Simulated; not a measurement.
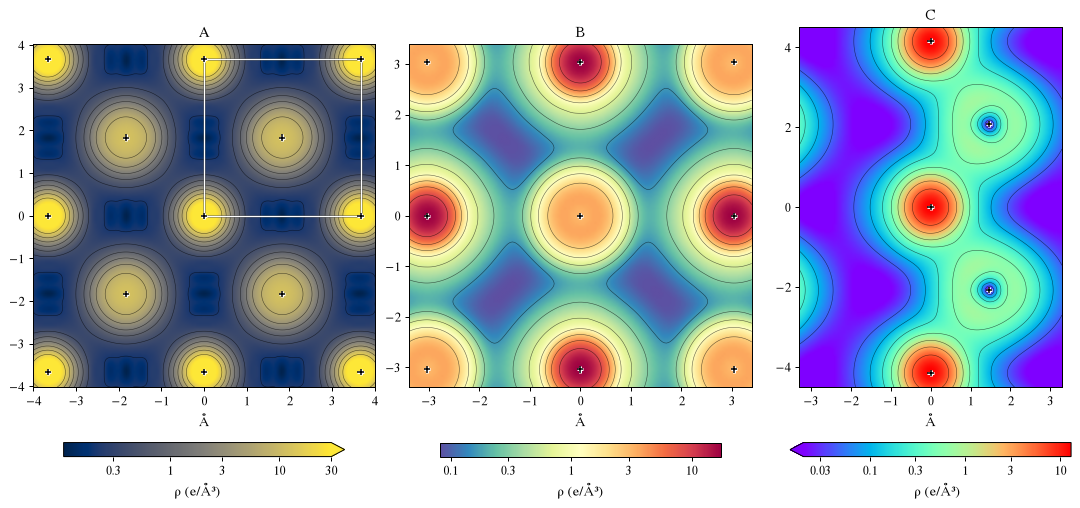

The valence charge density (pseudo) of 3 systems, each on a plane through atoms (crosses mark nuclei in the plane).

The calculation used DFT PBEsol, scalar-relativistic, plane waves, PAW.

System 1: InP, the (110) plane of the conventional cell. Space group F-43m; a generated structure, not necessarily the stable one.

System 2: Cu3Pt, the (001) plane of the conventional cell. Space group Pm-3m; computed without spin polarisation.

```
CELL_PARAMETERS angstrom
3.66732 0.00000 0.00000
0.00000 3.66732 0.00000
0.00000 0.00000 3.66732
ATOMIC_POSITIONS crystal
Cu 0.00000 0.50000 0.50000
Cu 0.50000 0.00000 0.50000
Cu 0.50000 0.50000 0.00000
Pt 0.00000 0.00000 0.00000
```

System 3: YTe, the (001) plane of the conventional cell. Space group Fm-3m; computed without spin polarisation.

Which map belongs to which system?

Answer. Panel A is system 2, Cu3Pt: the plane holds Cu and Pt. Cu–Pt (2.59 Å): the density is about 0.39 e/Å³ at the midpoint. Panel B is system 3, YTe: the plane holds Y and Te. Y–Te (3.04 Å): ρ at the midpoint is about 0.23 e/Å³. Panel C is system 1, InP: the plane holds In and P. In–P (2.55 Å): ρ is about 0.45 e/Å³ halfway.

Time and hardware: 3 timed runs behind this (PBEsol cell relaxation; inputs of 2 to 4 atoms) took 3.8 to 30 s of wall time each, on one thread of various AMD EPYC, Arm Neoverse and Intel Xeon processors. The hosts were shared with other jobs. The program was a development build.
